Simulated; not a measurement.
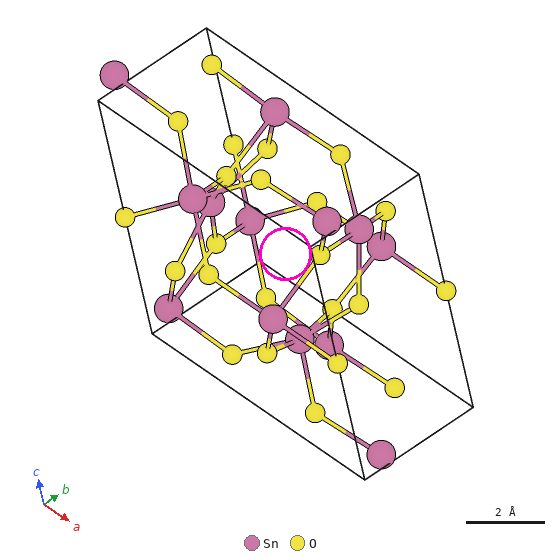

This ball-and-stick model is shown slightly off an axis. The frame is the supercell; atoms at its boundary are shown with their periodic copies. The host is SnO2, in a cell of 24 sites, and the cell carries a charge of +2. A ring marks the defect's site.

What kind of defect was put in?

Answer. An oxygen vacancy. Around the empty site lie three Sn and one O at about 2.3 to 2.4 Å.

Calculation details: unnamed code, DFT PBE, scalar-relativistic, plane waves, PAW; 420 eV cutoff, a 3×3×3 sampling of the Brillouin zone, Gaussian smearing of 0.02 eV, collinear spins.

Does the defect carry a magnetic moment?

Answer. No net moment in this solution.

The atoms were relaxed in the host's cell with DFT PBE, scalar-relativistic, plane waves, PAW.

Run time: the PBE relaxation behind this (23 atoms in its input) took 2.3 min (wall time) on 8 threads of Arm Neoverse V1, with a peak memory of 2.1 GiB. The machine was shared, so the time is rough. The program was a development build.
